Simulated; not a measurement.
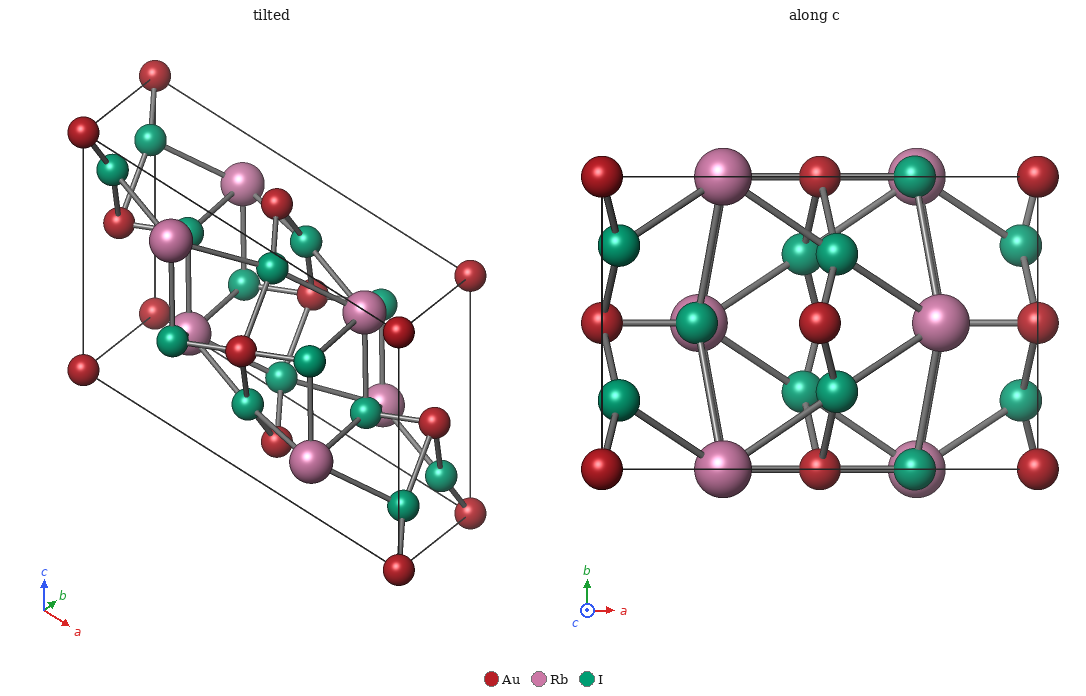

The image is a ball-and-stick drawing of a crystal, viewed slightly off an axis and along the c axis. The wireframe shows the conventional unit cell.

Size of the cell: a = 13.525 Å, b = 8.005 Å, c = 8.836 Å, α = 90.00°, β = 118.11°, γ = 90.00°.

Contacts drawn as bonds: Au–I up to 3.38 Å, I–Rb up to 4.67 Å (cut-off distances).

> What is the formula unit?

RbAuI$_{3}$. The cell holds 4 Rb, 4 Au, 12 I, counting shared atoms by their share.

> Lattice type?

Base-centred monoclinic.

> State the space group and its number.

C2/m (No. 12), with Au on 2a, Au on 2d, Rb on 4i, I on 8j and I on 4i.

The cell started as a measured structure from the Crystallography Open Database, scaled to 98.8 % of the listed volume. It is drawn as it came out of a relaxation with the program, DFT, PAW plane waves, r2SCAN.

Cost: the run behind this (10 atoms in its input) took 6.2 min (wall time) on 2 threads of Arm Neoverse V2. The host was shared, and the program was a development build.
